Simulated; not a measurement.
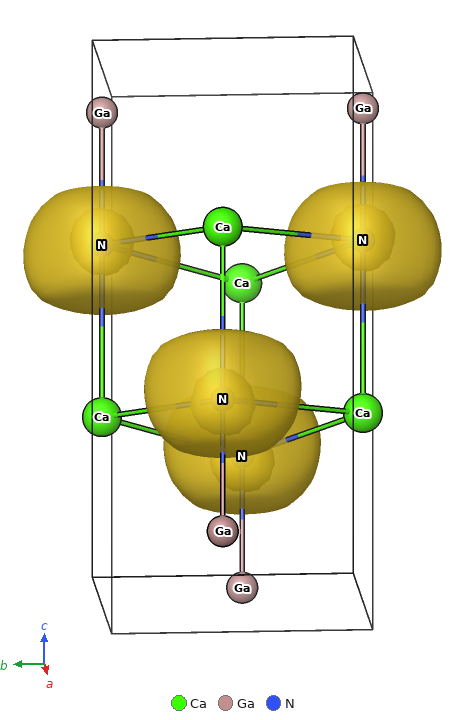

The picture shows: CaGaN. Isosurface of the electron localisation function at 0.7 (yellow), seen at an oblique angle. Core shells and regions of very low density are left out. Sticks mark near contacts.

Space group P4/nmm.

All numbers below come from an electronic-structure code, DFT r2SCAN, scalar-relativistic, plane waves, PAW.

Core electrons are frozen (PAW), and the valence fields are smoothed inside the atomic spheres.

Input

```
crystal:
  lattice:
    - [3.57, 0.0, 0.0]
    - [0.0, 3.57, 0.0]
    - [0.0, 0.0, 7.558]
  atoms:
    - { symbol: Ca, position: [0.0, 0.5, 0.6503] }
    - { symbol: Ca, position: [0.5, 0.0, 0.3497] }
    - { symbol: Ga, position: [0.0, 0.5, 0.0839] }
    - { symbol: Ga, position: [0.5, 0.0, 0.9161] }
    - { symbol: "N", position: [0.0, 0.5, 0.33] }
    - { symbol: "N", position: [0.5, 0.0, 0.67] }
basis:
  ecutwfc: 500
kpoints:
  mp_grid: { grid: [10, 10, 6] }
hamiltonian:
  xc: r2scan
scf:
  occupations: { method: gaussian, width: 0.1 }
output:
  forces: true
  stress: true
  eigenvalues: true
  write_density: true
  write_potential: true
  elf: true
  volumetric_format: npy
relax:
  adjacent_minimum: "off"
  f_tol: 0.005
  max_steps: 80
  cell: { stress_tol: 0.05 }
```

Command:

```sh
dft run input.yaml --threads 1 --pin off --max-ram 2560MiB --backend cpu --events-out ev --progress --plain --runs-dir out
```

Below, planes, directions and counts refer to the conventional cell (a = 3.57 Å, b = 3.57 Å, c = 7.49 Å, α = 90.00°, β = 90.00°, γ = 90.00°).

The fields are those of the relaxed geometry.

Q: Identify the bonds, lone pairs and shells in this picture.

A: The surface consists of two regions wrapped around N (the valence shell of each), counted in one cell of 6 atoms. Any copies at cell faces, edges or corners count once. Profiles from the grid: Ga–N (1.84 Å): the ELF peaks at about 0.80 in the valence shell of N, 0.6 Å from its nucleus, and is about 0.50 at the midpoint. Ca–N (2.41 Å): the ELF peaks at about 0.80 in the valence shell of N, 0.7 Å from its nucleus, and is about 0.10 at the midpoint; no shared electron pair shows on this line.

Q: Does the calculation make it a metal, or give it a gap?

A: It has no gap at the Fermi level at this level of theory.

The r2SCAN cell relaxation behind this (6 atoms in its input) took 4.8 min of wall time on one thread of Arm Neoverse V1. The host was shared with other jobs. The program was a development build.
